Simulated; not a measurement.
Start from this file.

```
Mn Rh
1.0
     2.98239    0.00000    0.00000
     0.00000    2.98239    0.00000
     0.00000    0.00000    2.98239
Mn Rh
1 1
Direct
  0.00000 0.00000 0.00000
  0.50000 0.50000 0.50000
```

Q: Work out the structure from the coordinates.

A: It has the composition MnRh. Space group Pm-3m (No. 221), lattice primitive cubic. Among the common structure types it is caesium chloride (CsCl, B2) type. Cell content 1 Mn, 1 Rh; Z = 1. The neighbours of Mn are eight Rh in a cubic arrangement at 2.58 Å. Each Rh has eight Mn in a cubic arrangement at 2.58 Å. Some metal-metal contacts may not be counted. The bonds build a three-dimensional framework.

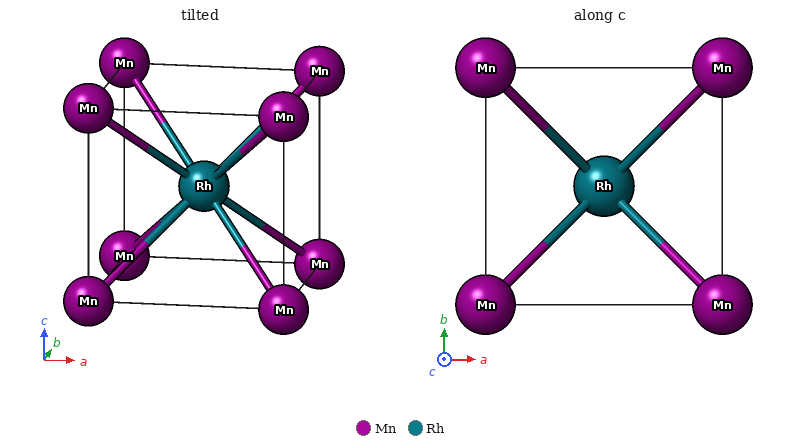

View slightly off an axis and along the c axis, drawn as a ball-and-stick model. The conventional unit cell is outlined; an atom on or near a face, edge or corner is repeated at each equivalent position.

The structure comes from a structure as deposited in the Crystallography Open Database. The cell was then strained or its atoms displaced on purpose. It was run through an electronic-structure code as a DFT input.

At this level of theory the cell isn't at rest (compressed, at 10 GPa), so its distances can differ from those at equilibrium, the more so the softer the solid.

Run time: the run behind this (2 atoms in its input) took 6.9 s (wall time) on one thread (processor not recorded). The program was a development build.
